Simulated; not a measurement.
GaN: several calculations on one system

## 1. Relaxation

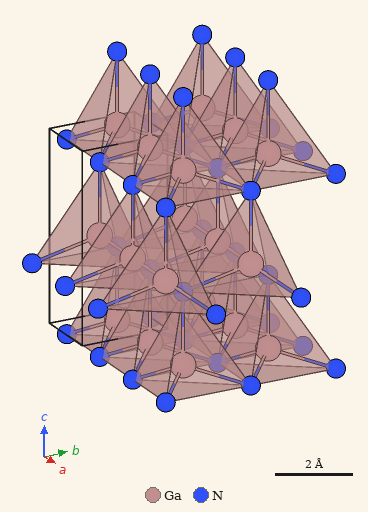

Starting structure of crystalline GaN (set up in P6_3mc). A polyhedral model of the cell of the calculation, repeated 3 × 2 × 1 with one cell outlined, seen slightly off an axis.

Case: relaxed at 15 GPa.

Level of theory: DFT PBE, scalar-relativistic, plane waves, PAW.

Input file:
```yaml
crystal:
  lattice:
    - [3.1733086185, 0.0, 0.0]
    - [-1.5866543092, 2.7481658777, 0.0]
    - [0.0, 0.0, 5.1699942632]
  atoms:
    - { symbol: Ga, position: [0.3333333333, 0.6666666667, -0.0007953834] }
    - { symbol: Ga, position: [0.6666666667, 0.3333333333, 0.4992046166] }
    - { symbol: "N", position: [0.3333333333, 0.6666666667, 0.3757953834] }
    - { symbol: "N", position: [0.6666666667, 0.3333333333, 0.8757953834] }
basis:
  ecutwfc: 420
kpoints:
  mp_grid: { grid: [12, 12, 6] }
hamiltonian:
  xc: pbe
scf:
  occupations: { method: fixed }
output:
  forces: true
  stress: true
  eigenvalues: true
  write_density: true
  write_potential: true
  elf: true
  volumetric_format: npy
relax:
  adjacent_minimum: "off"
  f_tol: 0.001
  max_steps: 60
  cell: { stress_tol: 0.02, p_target: 15.0 }
```

Launched with:
```bash
dft run input.yaml --threads 1 --pin off --max-ram 3072MiB --backend cpu --events-out ev --progress --plain --runs-dir out
```

**What does the optimiser find from here?**

No atom moves by more than 0.005 Å relative to the cell. Cell: a = b 3.173 → 3.140 Å (−1.1 %), c 5.170 → 5.116 Å (−1.0 %). Volume −3.1 %. Near-neighbour distances that change, for instance: Ga1–N3 1.947 → 1.926 Å, Ga1–N4 1.940 → 1.920 Å. The space group stays P6_3mc (No. 186). The energy rises by 0.100 eV per cell of the calculation in 5 accepted moves (8 points after the start). With the target pressure of 15 GPa, the enthalpy E + pV changes by −31.6 meV per cell of the calculation. Pressure: 8.00 GPa at the start and 15.00 GPa at the end. The line search rejected the trial step at point 3 of the run, counted from 0. The SCF was repeated twice at an unchanged geometry on a basis and grid sized afresh for the cell, which shifted the energy by 4.0 meV per cell of the calculation at most. The run took 19 s on 1 thread of AMD EPYC 9R45 96-Core Processor (Zen 5), with other jobs on the host, peak memory 0.45 GiB.

After the run, drawn alike:

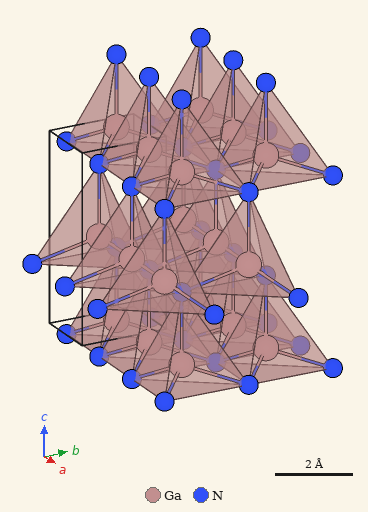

## 2. Relaxation

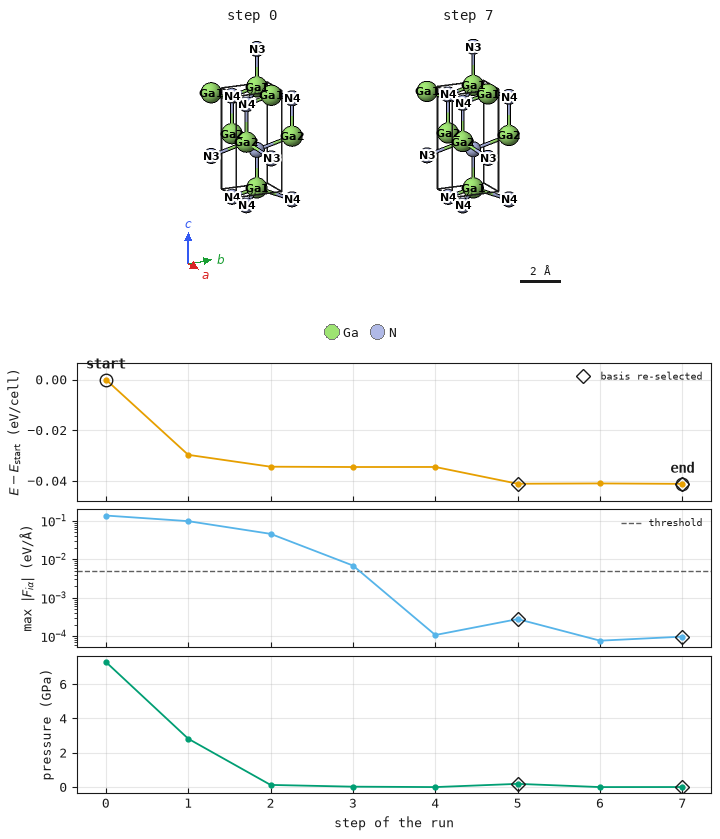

First and last geometry of a relaxation of a crystal of GaN (set up in P6_3mc), with the history of the run. The picture is a ball-and-stick view of the cell of the calculation, seen slightly off an axis.

Level of theory: DFT PBE, scalar-relativistic, plane waves, PAW.

Input
```yaml
crystal:
  lattice:
    - [3.1799996605, 0.0, 0.0]
    - [-1.5899998303, 2.75396049, 0.0]
    - [0.0, 0.0, 5.166]
  atoms:
    - { symbol: Ga, position: [0.3333333333, 0.6666666667, 0.0] }
    - { symbol: Ga, position: [0.6666666667, 0.3333333333, 0.5] }
    - { symbol: "N", position: [0.3333333333, 0.6666666667, 0.375] }
    - { symbol: "N", position: [0.6666666667, 0.3333333333, 0.875] }
basis:
  ecutwfc: 420
kpoints:
  mp_grid: { grid: [12, 12, 6] }
hamiltonian:
  xc: pbe
scf:
  occupations: { method: gaussian, width: 0.02 }
output:
  forces: true
  stress: true
  eigenvalues: true
relax:
  adjacent_minimum: "off"
  f_tol: 0.005
  max_steps: 80
  cell: { stress_tol: 0.05 }
```

Run as
```bash
dft run input.yaml --threads 8 --pin off --max-ram 20480MiB --backend cpu --events-out ev --progress --plain --runs-dir out
```

### Did the run converge, and what did it change?

It converged. The largest moves relative to the cell, 0.005 Å, are those of Ga1, Ga2, N3 and N4. Ga1 goes along −c. Largest moves by element: Ga 0.005 Å, N 0.005 Å. The drawn cell changes as follows: a = b 3.180 → 3.218 Å (+1.2 %), c 5.166 → 5.243 Å (+1.5 %); the volume changes by +4.0 %. Some distances before and after: Ga1–N3 1.937 → 1.975 Å, Ga1–N4 1.946 → 1.967 Å. The space group stays P6_3mc (No. 186). Over 5 accepted moves (7 points after the start) the energy falls by 41.1 meV per cell of the calculation. Largest force component: 0.14 eV/Å at the start, under 0.0001 eV/Å at the end. The pressure goes from 7.30 to 0.00 GPa. At 2 points the geometry stayed and the basis and grid were re-selected for the new cell (energy shift of 6.6 meV per cell of the calculation at most each time). Cost: 6.9 s on 8 threads of Intel(R) Xeon(R) Platinum 8488C (Sapphire Rapids), with other jobs on the host, peak memory 0.58 GiB.

```json
{"step": "0", "E − E(0), meV/atom": "0.00", "largest force component, eV/Å": "0.1370", "pressure, GPa": "7.30", "volume, Å³/atom": "11.310", "note": ""}
{"step": "1", "E − E(0), meV/atom": "-7.43", "largest force component, eV/Å": "0.0980", "pressure, GPa": "2.82", "volume, Å³/atom": "11.567", "note": ""}
{"step": "2", "E − E(0), meV/atom": "-8.60", "largest force component, eV/Å": "0.0458", "pressure, GPa": "0.13", "volume, Å³/atom": "11.737", "note": ""}
{"step": "3", "E − E(0), meV/atom": "-8.63", "largest force component, eV/Å": "0.0069", "pressure, GPa": "0.02", "volume, Å³/atom": "11.744", "note": ""}
{"step": "4", "E − E(0), meV/atom": "-8.62", "largest force component, eV/Å": "0.0001", "pressure, GPa": "0.00", "volume, Å³/atom": "11.746", "note": ""}
{"step": "5", "E − E(0), meV/atom": "-10.28", "largest force component, eV/Å": "0.0003", "pressure, GPa": "0.19", "volume, Å³/atom": "11.746", "note": "same geometry, new basis"}
{"step": "6", "E − E(0), meV/atom": "-10.25", "largest force component, eV/Å": "0.0001", "pressure, GPa": "0.00", "volume, Å³/atom": "11.758", "note": ""}
{"step": "7", "E − E(0), meV/atom": "-10.29", "largest force component, eV/Å": "0.0001", "pressure, GPa": "0.00", "volume, Å³/atom": "11.758", "note": "same geometry, new basis"}
```

## 3. Scan

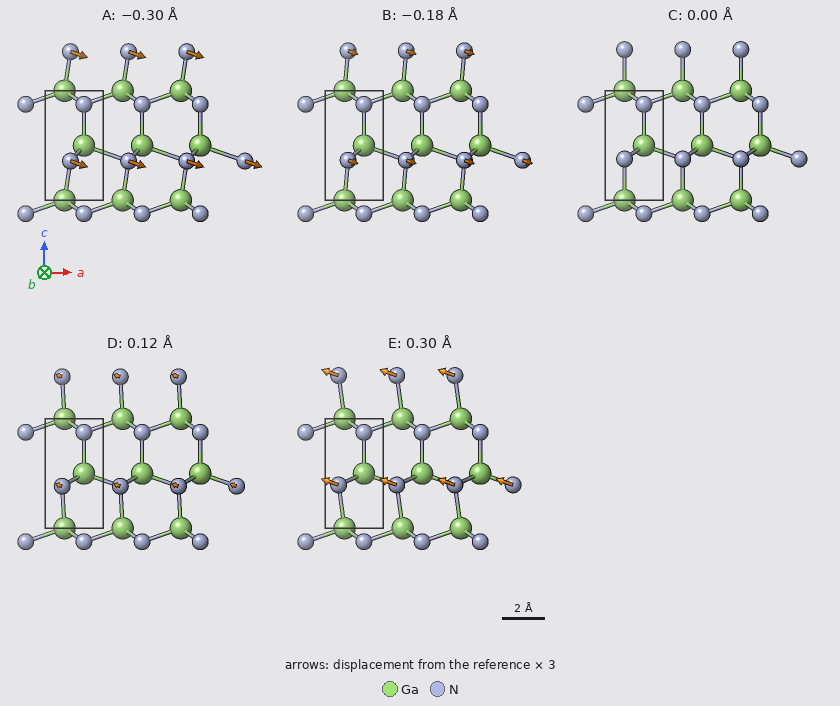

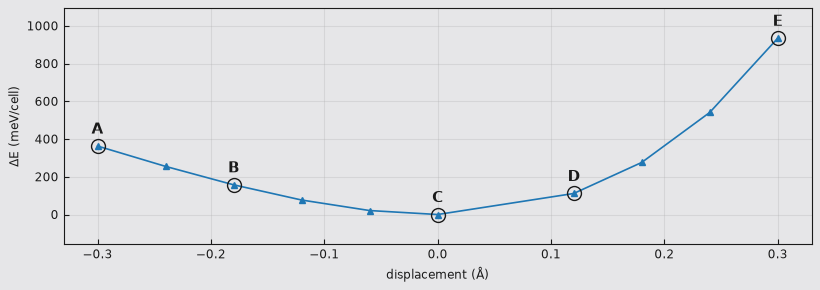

A scan of a crystal of GaN (P6_3mc): an N atom (one in each cell of 4 atoms) is moved towards the nearest copy of atom 2 (Ga) at 1.967 Å, all else fixed. The lettered frames are marked on the plot. A ball-and-stick model of the cell of the calculation, repeated 3 × 2 × 1 with one cell outlined, seen along the b axis. Orange arrows: displacements from the reference.

All numbers below come from DFT PBE, scalar-relativistic, plane waves, PAW. (plane-wave cutoff 420 eV; k-point mesh 12 × 12 × 6; occupations gaussian; smearing width 0.05 eV; no spin polarisation). Energies (free energies at the smearing named) are counted from the relaxed crystal.

**Read off the main features of the energy profile.**

The lowest computed point lies at the displacement 0.00 Å (0 meV/cell). At the ends of the scan the energy is 363 meV/cell (−0.30 Å) and 934 meV/cell (0.30 Å). The curvature at zero is about 13 eV/Å². The well is lopsided: at ±0.30 Å the energy is 2.6 times higher on the positive side. At the highest point the shortest interatomic distance is 1.67 Å, against 1.97 Å in the reference. The distortion takes the space group from P6_3mc to Cm.

The computed points:

```
displacement (Å)  ΔE (meV/cell)
           −0.30            363
           −0.24            255
           −0.18            158
           −0.12             77
           −0.06             21
            0.00              0
            0.12            111
            0.18            276
            0.24            541
            0.30            934
```
